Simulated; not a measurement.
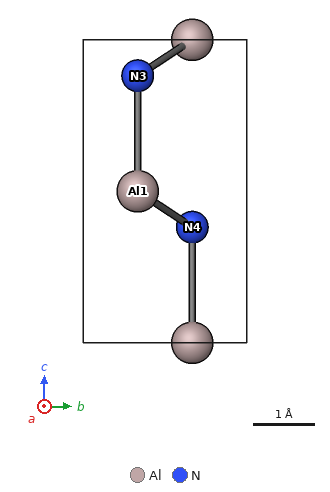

**Figure 1.** The input geometry of the first run (ball-and-stick view of the cell of the calculation, along the a axis; atoms are numbered from 1 in the order of the input). Near neighbours in the crystal (not all of them lie inside the picture): Al has 4 N at 1.90 to 1.91 Å; N has 4 Al at 1.90 to 1.91 Å.

## AlN: a changed input and its effect

System: AlN (P6₃mc, 4 atoms in the cell).
Method of the first run: DFT PBE, scalar-relativistic, plane waves, PAW, no spin polarisation.

The structure derives from a Materials Project entry. Text and figures count atoms from 1; the logs count them from 0 in places.

**The input, the first run**
```yaml
crystal:
  lattice:
    - [3.1302036619, 0.0, 0.0]
    - [-1.5651018309, 2.7108358902, 0.0]
    - [0.0, 0.0, 5.0180193525]
  atoms:
    - { symbol: Al, position: [0.6666666667, 0.3333333333, 0.4992349453] }
    - { symbol: Al, position: [0.3333333333, 0.6666666667, 0.9992349453] }
    - { symbol: "N", position: [0.6666666667, 0.3333333333, 0.8807650547] }
    - { symbol: "N", position: [0.3333333333, 0.6666666667, 0.3807650547] }
basis:
  ecutwfc: 420
  xc_grid: 2
kpoints:
  mp_grid: { grid: [9, 9, 4] }
  band_path: { path: [VBM, CBM], npoints: 2 }
hamiltonian:
  xc: pbe
scf:
  occupations: { method: gaussian, width: 0.02 }
output:
  forces: true
  stress: true
  eigenvalues: true
```

Launched with:
```bash
dft run input.yaml --threads 8 --pin off --max-ram 16384MiB --backend cpu --events-out ev --progress --plain --runs-dir out
```

Hardware: 8 threads of Arm Neoverse V2, 24 GiB of memory available, shared host.

**Output, shortened to warnings, some set-up lines, iterations and results (the first run)**
```
Basis set: ecut = 420 eV, 833 PW (Γ), exchange–correlation on 48×48×72 points (8 copies of the dense FFT grid, shifted against one another)
Symmetry: 12 space group operations
k-points: 36 of 324 (time reversal used)
Initial density: superposition of atomic densities (neutral atoms: chi_scale 0, normalization atom), corrected by the library's trained network
[...]
SCF iter   1: F=—  HF=-1848.507674 eV  |F-HF|=—  |Δ(HF+E_count)|=         —  Δρ=8.13e-4  dr2=1.30e-4  ethr=1.77e-3  ⟨swp⟩=6.1  Hψ=2923  notcnv=0
SCF iter   2: F=—  HF=-1848.508018 eV  |F-HF|=—  |Δ(HF+E_count)|=   3.44e-4  Δρ=3.94e-4  dr2=2.04e-5  ethr=8.10e-7  ⟨swp⟩=2.3  Hψ=1049  notcnv=0
SCF iter   3: F=—  HF=-1848.507863 eV  |F-HF|=—  |Δ(HF+E_count)|=   1.56e-4  Δρ=6.17e-5  dr2=6.32e-7  ethr=1.27e-7  ⟨swp⟩=2.2  Hψ=692  notcnv=0
SCF iter   4: F=-1848.507865 eV  HF=-1848.507865 eV  |F-HF|=1.09e-8  |Δ(HF+E_count)|=   1.95e-6  Δρ=9.83e-6  dr2=1.68e-8  ethr=3.95e-9  ⟨swp⟩=2.1  Hψ=705  notcnv=0
SCF iter   5: F=-1848.507865 eV  HF=-1848.507865 eV  |F-HF|=5.71e-10  |Δ(HF+E_count)|=   1.31e-8  Δρ=1.85e-6  dr2=8.12e-10  ethr=1.05e-10  ⟨swp⟩=2.6  Hψ=744  notcnv=0
SCF iter   6: F=-1848.507865 eV  HF=-1848.507865 eV  |F-HF|=9.09e-12  |Δ(HF+E_count)|=  2.50e-10  Δρ=1.73e-7  dr2=5.50e-12  ethr=5.08e-12  ⟨swp⟩=1.1  Hψ=1245  notcnv=0
SCF 1 converged in 6 iterations: F = -1848.507865 eV  dr2 = 5.50e-12
NSCF: frozen V_eff on 28 k-points
NSCF: frozen V_eff on 28 k-points
NSCF: frozen V_eff on 28 k-points
NSCF: frozen V_eff on 27 k-points
NSCF: frozen V_eff on 4 k-points
NSCF: frozen V_eff on 3 k-points
NSCF: frozen V_eff on 3 k-points
NSCF: frozen V_eff on 3 k-points
NSCF: frozen V_eff on 3 k-points
NSCF: frozen V_eff on 3 k-points
SCF converged after 6 iterations
Free energy (F): -1848.507865 eV
Harris-Foulkes:  -1848.507865 eV  (|F-HF|=9.09e-12)
Internal energy: -1848.507865 eV  (E = F + TS)
E sigma→0 (E₀):  -1848.507865 eV
Fermi energy:    8.960282 eV
--- Per-component energies (eV) ---
  E_band       = 27.854888
  E_kinetic    = 317.322388
  E_local      = -451.605038  (includes V_loc(G=0)·N_el)
  E_nonlocal   = 110.503509
  E_hartree    = 156.640865
  E_xc         = -203.250355
  E_vxc        = -215.380395  (∫ρ·V_xc dr)
  E_paw        = -1190.066833  (= ΣΔE_a)
  E_vpaw       = -46.267487  (= ΣTr[D̂ρ^β])
  E_aug_tail   = 0.000195  (compensation charges beyond the density's cutoff)
  E_ewald      = -588.052597
  E_smearing   = -0.000000  (= −TS)
  E_closure    = 0.000000  (closes the sum)
  Σ components = -1848.507865   (vs F -1848.507865, Δ=0.00e0)
--- Forces (eV/Å), atoms counted from 1 ---
  atom   1  Al     0.00000000    -0.00000000    -0.00041541
  atom   2  Al    -0.00000000     0.00000000    -0.00041541
  atom   3  N      0.00000000    -0.00000000     0.00040402
  atom   4  N     -0.00000000     0.00000000     0.00040402
  max |Σ_I F_I| component: 2.28e-5 eV/Å
--- Stress (GPa, compression-positive) ---
        0.005119      -0.000000       0.000000
        0.000000       0.005119       0.000000
        0.000000       0.000000       0.006951
  P = ⅓ Tr σ = 0.0057 GPa (0.057 kbar)
```

The input of the second run differs as follows (lines with − go, lines with + come):
```diff
-  xc_grid: 2
-  band_path: { path: [VBM, CBM], npoints: 2 }
+  max_iter: 75
+magnetization:
+  spin_polarized: true
+  initial_magnetization: 40
```

How does the second run compare with the first run?

The energy is the same within 0.01 meV per atom. With spin allowed, the absolute moment of the cell comes to 0.00 μB. The SCF takes 17 iterations against 6. The two runs start from different initial densities, which also moves the count.

**Output, shortened to warnings, some set-up lines, iterations and results (the second run)**
```
WARN: the starting moments were not kept: the SCF closed with an absolute magnetisation of 9.1e-7 μB, where they sum to 40 μB in size (4 sites). That is at most 0.1 of that sum. Measured as dr2_m measures the in/out step, that magnetisation stands 1.4e-13 eV from none, at or under the dr2_threshold of 1.0e-7 eV: it is no larger than a step whose dr2_m would equal this threshold. The system may …
Basis set: ecut = 420 eV, 833 PW (Γ), exchange–correlation on 48×48×72 points (8 copies of the dense FFT grid, shifted against one another)
Symmetry: 12 space group operations
k-points: 36 of 324 (time reversal used)
Initial density: superposition of atomic densities (chi_scale 0.1, normalization cell, long waves kept (reshape's long-wave potential 0.00 eV rms))
[...]
SCF iter   1: F=—  HF=-1823.502748 eV  |F-HF|=—  |Δ(HF+E_count)|=         —  Δρ=3.18e-1 (↑2.32e-1 ↓3.18e-1)  dr2=7.07e0  dr2_m=2.89e1  M=0.204 μB ∫|m|=1.618 μB  β_m=0.30  …
SCF iter   2: F=—  HF=-1837.116552 eV  |F-HF|=—  |Δ(HF+E_count)|=    1.36e1  Δρ=2.26e-1 (↑1.76e-1 ↓2.26e-1)  dr2=3.19e0  dr2_m=1.54e1  M=0.002 μB ∫|m|=1.050 μB  β_m=0.30  …
SCF iter   3: F=—  HF=-1842.858748 eV  |F-HF|=—  |Δ(HF+E_count)|=    5.74e0  Δρ=1.55e-1 (↑1.55e-1 ↓1.35e-1)  dr2=3.07e-1  dr2_m=8.07e0  M=0.000 μB ∫|m|=0.763 μB  β_m=0.30  …
SCF iter   4: F=—  HF=-1845.771607 eV  |F-HF|=—  |Δ(HF+E_count)|=    2.91e0  Δρ=1.09e-1 (↑9.68e-2 ↓1.09e-1)  dr2=2.35e-1  dr2_m=4.10e0  M=0.000 μB ∫|m|=0.593 μB  β_m=0.30  …
SCF iter   5: F=—  HF=-1847.141744 eV  |F-HF|=—  |Δ(HF+E_count)|=    1.37e0  Δρ=7.40e-2 (↑7.32e-2 ↓7.40e-2)  dr2=1.09e-3  dr2_m=2.11e0  M=0.000 μB ∫|m|=0.459 μB  β_m=0.30  …
[... 8 lines ...]
SCF iter  14: F=—  HF=-1848.507865 eV  |F-HF|=—  |Δ(HF+E_count)|=   1.07e-6  Δρ=2.27e-5 (↑2.78e-6 ↓2.27e-5)  dr2=1.17e-7  dr2_m=4.74e-8  M=0.000 μB ∫|m|=0.000 μB  β_m=0.87  …
SCF iter  15: F=—  HF=-1848.507865 eV  |F-HF|=—  |Δ(HF+E_count)|=   7.74e-8  Δρ=9.68e-6 (↑5.03e-7 ↓9.68e-6)  dr2=1.65e-8  dr2_m=9.32e-9  M=0.000 μB ∫|m|=0.000 μB  β_m=0.94  …
SCF iter  16: F=—  HF=-1848.507865 eV  |F-HF|=—  |Δ(HF+E_count)|=   2.11e-8  Δρ=1.90e-6 (↑1.41e-7 ↓1.90e-6)  dr2=6.55e-10  dr2_m=3.62e-10  M=0.000 μB ∫|m|=0.000 μB  β_m=0.97  …
SCF iter  17: F=-1848.507865 eV  HF=-1848.507865 eV  |F-HF|=2.27e-12  |Δ(HF+E_count)|=  8.49e-10  Δρ=1.06e-7 (↑2.18e-8 ↓1.06e-7)  dr2=1.94e-12  dr2_m=1.20e-12  M=0.000 μB …
SCF 1 converged in 17 iterations: F = -1848.507865 eV  dr2 = 1.94e-12
WARN: the starting moments were not kept: the SCF closed with an absolute magnetisation of 9.1e-7 μB, where they sum to 40 μB in size (4 sites). That is at most 0.1 of that sum. Measured as dr2_m measures the in/out step, that magnetisation stands 1.4e-13 eV from none, at or under the dr2_threshold …
SCF converged after 17 iterations
Magnetization: 0.0000 μB (8.0000 up, 8.0000 down)
Absolute magnetization: 0.0000 μB (∫|ρ↑−ρ↓|, with the PAW one-centre terms)
Spin contamination: 0.0000 ħ² per cell (⟨S²⟩ above its minimum at these occupations)
Per-site moments (μB) at R_I (Å): [(1.2536248510509538e-8, 0.7847772973727378), (1.2536248494415085e-8, 0.7847772973727378), (-1.8463777168335252e-7, 0.7847772973727378), (-1.846377717391186e-7, 0.7847772973727378)]
Free energy (F): -1848.507865 eV
Harris-Foulkes:  -1848.507865 eV  (|F-HF|=2.27e-12)
Internal energy: -1848.507865 eV  (E = F + TS)
E sigma→0 (E₀):  -1848.507865 eV
Fermi energy:    8.960283 eV
--- Per-component energies (eV) ---
  E_band       = 27.854902
  E_kinetic    = 317.322374
  E_local      = -451.605002  (includes V_loc(G=0)·N_el)
  E_nonlocal   = 110.503504
  E_hartree    = 156.640843
  E_xc         = -203.250352
  E_vxc        = -215.380392  (∫ρ·V_xc dr)
  E_paw        = -1190.066830  (= ΣΔE_a)
[...]
```

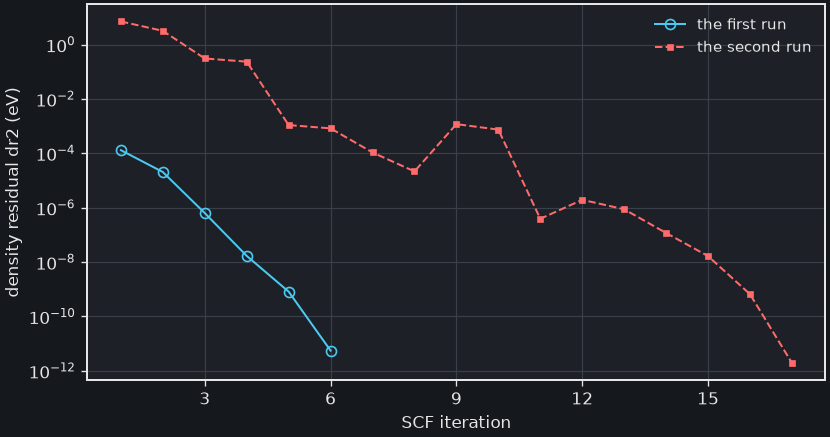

**Figure 2.** Convergence of the two runs: density residual dr2 against the SCF iteration. The first run takes 6 iterations in all, and the second run takes 17.

**The two runs side by side**

```csv
quantity,the first run,the second run
outcome,converged,converged
free energy per atom (eV),−462.1270,−462.1270
gap on the mesh (eV),4.03,4.03
pressure (GPa),0.01,0.01
largest force (eV/Å),0.000,0.000
SCF iterations,6,17
irreducible k-points,36,36
plane waves at Γ,833,833
net moment of the cell (μB),–,0.00
absolute moment of the cell (μB),–,0.00
wall time (shared host),1.4 s,1.9 s
```

For the second run: A setting was made wrong on purpose: a spin that needn't suit the system (`magnetization`). It hardly changed the energy here: the run converged to that of the sound run within 1 meV per atom. Warnings: starting moments were lost or changed.
